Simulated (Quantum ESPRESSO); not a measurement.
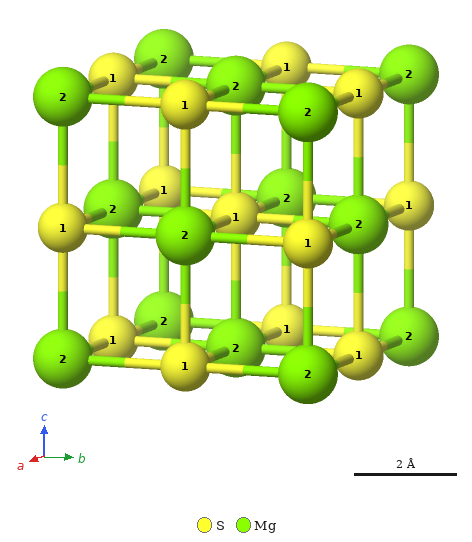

Fig. 1: The starting structure (ball-and-stick view of the cell 4 times as large as that of the calculation, set on its symmetry axes, seen slightly off an axis; atoms are numbered from 1 in the order of the input). An atom can appear more than once, as a periodic image. Near neighbours in the periodic cell (some may lie outside the picture): S has 6 Mg at 2.60 Å; Mg has 6 S at 2.60 Å.

**Molecular dynamics of MgS (part 1 of 3)**

System: MgS (Fm-3m, 2 atoms in the cell).
Method: Kohn-Sham DFT of a periodic cell, PBEsol, PseudoDojo 0.4.1 SR PBEsol standard, no spin polarisation (Quantum ESPRESSO 7.5).

The structure derives from an entry of the Crystallography Open Database.

Input
```
&CONTROL
  calculation = 'md'
  prefix = 'pwscf'
  outdir = './tmp'
  pseudo_dir = './pseudo'
  tprnfor = .true.
  disk_io = 'low'
  nstep = 20
  dt = 40
/
&SYSTEM
  ibrav = 0
  nat = 2
  ntyp = 2
  ecutwfc = 84
  nbnd = 14
  occupations = 'fixed'
  nosym = .true.
/
&ELECTRONS
  conv_thr = 1d-08
  electron_maxstep = 120
  mixing_beta = 0.5
/
&IONS
  ion_temperature = 'rescaling'
  tempw = 100
  nraise = 5
  pot_extrapolation = 'second_order'
  wfc_extrapolation = 'second_order'
/
ATOMIC_SPECIES
S     32.0600 S.upf
Mg    24.3050 Mg.upf
CELL_PARAMETERS angstrom
   0.0000000000    2.6016500000    2.6016500000
   2.6016500000    0.0000000000    2.6016500000
   2.6016500000    2.6016500000    0.0000000000
ATOMIC_POSITIONS angstrom
S      2.6016500000    2.6016500000    2.6016500000
Mg     0.0000000000    0.0000000000    0.0000000000
K_POINTS automatic
6 6 6 0 0 0
```

Launch command:
```bash
OMP_NUM_THREADS=1 pw.x -in pw.in > pw.out
```

Log
```
This program is part of the open-source Quantum ESPRESSO suite
     for quantum simulation of materials; please cite
         "P. Giannozzi et al., J. Phys.:Condens. Matter 21 395502 (2009);
         "P. Giannozzi et al., J. Phys.:Condens. Matter 29 465901 (2017);
         "P. Giannozzi et al., J. Chem. Phys. 152 154105 (2020);
          URL
     in publications or presentations arising from this work. More details at

     G-vector sticks info
     --------------------
     sticks:   dense  smooth     PW     G-vecs:    dense   smooth      PW
     Sum        1123    1123    349                24693    24693    4111

     Using Slab Decomposition

     bravais-lattice index     =            0
     lattice parameter (alat)  =       6.9528  a.u.
     unit-cell volume          =     237.6694 (a.u.)^3
     number of atoms/cell      =            2
     number of atomic types    =            2
     number of electrons       =        16.00
     number of Kohn-Sham states=           14
     kinetic-energy cutoff     =      84.0000  Ry
     charge density cutoff     =     336.0000  Ry
     scf convergence threshold =      1.0E-08
     mixing beta               =       0.5000
     number of iterations used =            8  plain     mixing
     energy convergence thresh.=      0.0E+00
     force convergence thresh. =      0.0E+00
     Exchange-correlation= PBESOL
                           (   1   4  10   8   0   0   0)
     nstep                     =           20

     celldm(1)=   6.952848  celldm(2)=   0.000000  celldm(3)=   0.000000
     celldm(4)=   0.000000  celldm(5)=   0.000000  celldm(6)=   0.000000

     crystal axes: (cart. coord. in units of alat)
               a(1) = (   0.000000   0.707107   0.707107 )
               a(2) = (   0.707107   0.000000   0.707107 )
               a(3) = (   0.707107   0.707107   0.000000 )

     reciprocal axes: (cart. coord. in units 2 pi/alat)
               b(1) = ( -0.707107  0.707107  0.707107 )
               b(2) = (  0.707107 -0.707107  0.707107 )
               b(3) = (  0.707107  0.707107 -0.707107 )

     PseudoPot. # 1 for S  read from file:
     S.upf
     Pseudo is Norm-conserving + core correction, Zval =  6.0
     Generated using ONCVPSP code by D. R. Hamann
     Using radial grid of 1146 points,  6 beta functions with:
                l(1) =   0
                l(2) =   0
                l(3) =   1
                l(4) =   1
                l(5) =   2
                l(6) =   2

     PseudoPot. # 2 for Mg read from file:
     Mg.upf
     Pseudo is Norm-conserving, Zval = 10.0
     Generated using ONCVPSP code by D. R. Hamann
     Using radial grid of 1510 points,  4 beta functions with:
                l(1) =   0
                l(2) =   0
                l(3) =   1
                l(4) =   1

     atomic species   valence    mass     pseudopotential
     S                 6.00    32.06000     S ( 1.00)
     Mg               10.00    24.30500     Mg( 1.00)

     No symmetry found

   Cartesian axes

     site n.     atom                  positions (alat units)
         1        S      tau(   1) = (   0.7071068   0.7071068   0.7071068  )
         2        Mg     tau(   2) = (   0.0000000   0.0000000   0.0000000  )

     number of k points=   112

     Number of k-points >= 100: set verbosity='high' to print them.

     Dense  grid:    24693 G-vectors     FFT dimensions: (  45,  45,  45)

     Initial potential from superposition of free atoms

     starting charge      15.9992, renormalised to      16.0000
     Starting wfcs are    9 randomized atomic wfcs +    5 random wfcs

     Self-consistent Calculation

     iteration #  1     ecut=    84.00 Ry     beta= 0.50
     Davidson diagonalization with overlap
     ethr =  1.00E-02,  avg # of iterations =  6.5

     Threshold (ethr) on eigenvalues was too large:
     Diagonalizing with lowered threshold

     Davidson diagonalization with overlap
     ethr =  5.05E-04,  avg # of iterations =  2.1

     total energy              =    -140.84839679 Ry
     estimated scf accuracy    <       0.08057882 Ry

     iteration #  2     ecut=    84.00 Ry     beta= 0.50
     Davidson diagonalization with overlap
     ethr =  5.04E-04,  avg # of iterations =  2.0

     total energy              =    -140.86227441 Ry
     estimated scf accuracy    <       0.00319976 Ry

     iteration #  3     ecut=    84.00 Ry     beta= 0.50
     Davidson diagonalization with overlap
     ethr =  2.00E-05,  avg # of iterations =  4.0

     total energy              =    -140.86234713 Ry
     estimated scf accuracy    <       0.00071800 Ry

     iteration #  4     ecut=    84.00 Ry     beta= 0.50
     Davidson diagonalization with overlap
     ethr =  4.49E-06,  avg # of iterations =  2.1

     total energy              =    -140.86237196 Ry
     estimated scf accuracy    <       0.00000527 Ry

     iteration #  5     ecut=    84.00 Ry     beta= 0.50
     Davidson diagonalization with overlap
     ethr =  3.29E-08,  avg # of iterations =  3.0

     total energy              =    -140.86237441 Ry
     estimated scf accuracy    <       0.00000048 Ry

     iteration #  6     ecut=    84.00 Ry     beta= 0.50
     Davidson diagonalization with overlap
     ethr =  2.99E-09,  avg # of iterations =  2.0

     total energy              =    -140.86237449 Ry
     estimated scf accuracy    <       0.00000006 Ry

     iteration #  7     ecut=    84.00 Ry     beta= 0.50
     Davidson diagonalization with overlap
     ethr =  3.96E-10,  avg # of iterations =  1.9

     End of self-consistent calculation

     Number of k-points >= 100: set verbosity='high' to print the bands.

     highest occupied, lowest unoccupied level (ev):     6.3141    9.0146

!    total energy              =    -140.86237450 Ry
     estimated scf accuracy    <          1.8E-09 Ry

     convergence has been achieved in   7 iterations

     Forces acting on atoms (cartesian axes, Ry/au):

     atom    1 type  1   force =    -0.00000017    0.00000005    0.00000007
     atom    2 type  2   force =     0.00000017   -0.00000005   -0.00000007

     Total force =     0.000000     Total SCF correction =     0.000001
     SCF correction compared to forces is large: reduce conv_thr to get better values

     Molecular Dynamics Calculation

     Starting temperature  =   100.00 K

     temperature is controlled by velocity rescaling (rescaling)

     mass S                =    32.06
     mass Mg               =    24.30
     Time step             =    40.00 a.u.,  1.9351 femto-seconds

     Entering Dynamics:    iteration =     1
                           time      =   0.0019 pico-seconds

ATOMIC_POSITIONS (angstrom)
S                2.6001362014        2.6024401667        2.6047559485
Mg               0.0019968066       -0.0010422853       -0.0040969639

     kinetic energy (Ekin) =           0.00095004 Ry
     temperature           =         100.00000000 K
     Ekin + Etot (const)   =        -140.86142445 Ry

     Linear momentum :   -0.0000000000    0.0000000000   -0.0000000000

     NEW-OLD atomic charge density approx. for the potential

     Self-consistent Calculation

     iteration #  1     ecut=    84.00 Ry     beta= 0.50
     Davidson diagonalization with overlap
     ethr =  1.00E-06,  avg # of iterations =  3.0

     Threshold (ethr) on eigenvalues was too large:
     Diagonalizing with lowered threshold

     Davidson diagonalization with overlap
     ethr =  2.48E-08,  avg # of iterations =  2.2

     total energy              =    -140.86236682 Ry
     estimated scf accuracy    <       0.00000454 Ry

     iteration #  2     ecut=    84.00 Ry     beta= 0.50
     Davidson diagonalization with overlap
     ethr =  2.84E-08,  avg # of iterations =  1.4

     total energy              =    -140.86236735 Ry
     estimated scf accuracy    <       0.00000022 Ry

     iteration #  3     ecut=    84.00 Ry     beta= 0.50
     Davidson diagonalization with overlap
     ethr =  1.37E-09,  avg # of iterations =  2.0

     total energy              =    -140.86236737 Ry
     estimated scf accuracy    <       0.00000003 Ry

     iteration #  4     ecut=    84.00 Ry     beta= 0.50
     Davidson diagonalization with overlap
     ethr =  1.91E-10,  avg # of iterations =  1.5

     End of self-consistent calculation

     Number of k-points >= 100: set verbosity='high' to print the bands.

     highest occupied, lowest unoccupied level (ev):     6.3142    9.0146

!    total energy              =    -140.86236737 Ry
     estimated scf accuracy    <          7.9E-10 Ry

     convergence has been achieved in   4 iterations

     Forces acting on atoms (cartesian axes, Ry/au):

     atom    1 type  1   force =     0.00038656   -0.00020182   -0.00079636
     atom    2 type  2   force =    -0.00038656    0.00020182    0.00079636

     Total force =     0.001284     Total SCF correction =     0.000060

     Entering Dynamics:    iteration =     2
                           time      =   0.0039 pico-seconds

ATOMIC_POSITIONS (angstrom)
S                2.5986336035        2.6032244857        2.6078388221
Mg               0.0039788386       -0.0020768571       -0.0081634905

     kinetic energy (Ekin) =           0.00094301 Ry
     temperature           =          99.25926013 K
     Ekin + Etot (const)   =        -140.86142437 Ry

     Linear momentum :   -0.0000000000   -0.0000000000   -0.0000000000

     first order wave-functions extrapolation
     first order charge density extrapolation

     Self-consistent Calculation

     iteration #  1     ecut=    84.00 Ry     beta= 0.50
     Davidson diagonalization with overlap
     ethr =  1.00E-06,  avg # of iterations =  2.1

     Threshold (ethr) on eigenvalues was too large:
     Diagonalizing with lowered threshold

     Davidson diagonalization with overlap
     ethr =  5.73E-11,  avg # of iterations =  4.1

     End of self-consistent calculation

     Number of k-points >= 100: set verbosity='high' to print the bands.

     highest occupied, lowest unoccupied level (ev):     6.3141    9.0146

!    total energy              =    -140.86234624 Ry
     estimated scf accuracy    <          5.3E-09 Ry

     convergence has been achieved in   1 iterations

     Forces acting on atoms (cartesian axes, Ry/au):

     atom    1 type  1   force =     0.00077780   -0.00040581   -0.00159928
     atom    2 type  2   force =    -0.00077780    0.00040581    0.00159928

     Total force =     0.002580     Total SCF correction =     0.000116

     Entering Dynamics:    iteration =     3
                           time      =   0.0058 pico-seconds

ATOMIC_POSITIONS (angstrom)
S                2.5971535426        2.6039970462        2.6108753561
Mg               0.0059311428       -0.0030959186       -0.0121688919

     kinetic energy (Ekin) =           0.00092198 Ry
     temperature           =          97.04659596 K
     Ekin + Etot (const)   =        -140.86142425 Ry

     Linear momentum :   -0.0000000000   -0.0000000000    0.0000000000

     second order wave-functions extrapolation
     second order charge density extrapolation

     Self-consistent Calculation

     iteration #  1     ecut=    84.00 Ry     beta= 0.50
     Davidson diagonalization with overlap
     ethr =  1.00E-06,  avg # of iterations =  2.1

     Threshold (ethr) on eigenvalues was too large:
     Diagonalizing with lowered threshold

     Davidson diagonalization with overlap
     ethr =  1.85E-10,  avg # of iterations =  3.5

     total energy              =    -140.86231177 Ry
     estimated scf accuracy    <       0.00000002 Ry

     iteration #  2     ecut=    84.00 Ry     beta= 0.50
     Davidson diagonalization with overlap
     ethr =  1.53E-10,  avg # of iterations =  2.0

     End of self-consistent calculation

     Number of k-points >= 100: set verbosity='high' to print the bands.

     highest occupied, lowest unoccupied level (ev):     6.3143    9.0146

!    total energy              =    -140.86231178 Ry
     estimated scf accuracy    <          7.9E-11 Ry

     convergence has been achieved in   2 iterations

     Forces acting on atoms (cartesian axes, Ry/au):

     atom    1 type  1   force =     0.00115025   -0.00059984   -0.00236895
     atom    2 type  2   force =    -0.00115025    0.00059984    0.00236895

     Total force =     0.003820     Total SCF correction =     0.000016

     Entering Dynamics:    iteration =     4
                           time      =   0.0077 pico-seconds

ATOMIC_POSITIONS (angstrom)
S                2.5957068104        2.6047522262        2.6138432491
Mg               0.0078394840       -0.0040920540       -0.0160837509

     kinetic energy (Ekin) =           0.00088769 Ry
     temperature           =          93.43669669 K
     Ekin + Etot (const)   =        -140.86142409 Ry

     Linear momentum :   -0.0000000000   -0.0000000000   -0.0000000000

     second order wave-functions extrapolation
     second order charge density extrapolation

     Self-consistent Calculation

     iteration #  1     ecut=    84.00 Ry     beta= 0.50
     Davidson diagonalization with overlap
     ethr =  1.00E-06,  avg # of iterations =  2.0

     Threshold (ethr) on eigenvalues was too large:
     Diagonalizing with lowered threshold

     Davidson diagonalization with overlap
     ethr =  6.67E-11,  avg # of iterations =  4.0

     End of self-consistent calculation

     Number of k-points >= 100: set verbosity='high' to print the bands.

     highest occupied, lowest unoccupied level (ev):     6.3142    9.0147

!    total energy              =    -140.86226507 Ry
     estimated scf accuracy    <          7.2E-09 Ry

     convergence has been achieved in   1 iterations

     Forces acting on atoms (cartesian axes, Ry/au):

     atom    1 type  1   force =     0.00151946   -0.00079205   -0.00313762
     atom    2 type  2   force =    -0.00151946    0.00079205    0.00313762

     Total force =     0.005056     Total SCF correction =     0.000148

     Entering Dynamics:    iteration =     5
                           time      =   0.0097 pico-seconds

ATOMIC_POSITIONS (angstrom)
S                2.5943041051        2.6054844564        2.6167202286
Mg               0.0096897507       -0.0050579170       -0.0198786888

     kinetic energy (Ekin) =           0.00084120 Ry
     temperature           =          88.54323251 K
     Ekin + Etot (const)   =        -140.86142387 Ry

     Linear momentum :   -0.0000000000   -0.0000000000   -0.0000000000

     second order wave-functions extrapolation
     second order charge density extrapolation

     Self-consistent Calculation

     iteration #  1     ecut=    84.00 Ry     beta= 0.50
     Davidson diagonalization with overlap
     ethr =  1.00E-06,  avg # of iterations =  2.1

     Threshold (ethr) on eigenvalues was too large:
     Diagonalizing with lowered threshold

     Davidson diagonalization with overlap
     ethr =  1.99E-10,  avg # of iterations =  3.4

     total energy              =    -140.86220756 Ry
     estimated scf accuracy    <       0.00000003 Ry

     iteration #  2     ecut=    84.00 Ry     beta= 0.50
     Davidson diagonalization with overlap
     ethr =  1.75E-10,  avg # of iterations =  2.0

     End of self-consistent calculation

     Number of k-points >= 100: set verbosity='high' to print the bands.

     highest occupied, lowest unoccupied level (ev):     6.3143    9.0147

!    total energy              =    -140.86220757 Ry
     estimated scf accuracy    <          7.9E-11 Ry

     convergence has been achieved in   2 iterations

     Forces acting on atoms (cartesian axes, Ry/au):

     atom    1 type  1   force =     0.00186452   -0.00097143   -0.00386350
     atom    2 type  2   force =    -0.00186452    0.00097143    0.00386350

     Total force =     0.006220     Total SCF correction =     0.000012

     Entering Dynamics:    iteration =     6
                           time      =   0.0116 pico-seconds

ATOMIC_POSITIONS (angstrom)
S                2.5929554248        2.6061885390        2.6194852622
Mg               0.0114687546       -0.0059866514       -0.0235259620
```

The PBEsol dynamics run behind this (2 atoms in its input) took 6.2 min (wall time) on one thread of AMD EPYC 7B13 (Zen 3). The host was shared, so the time is rough.
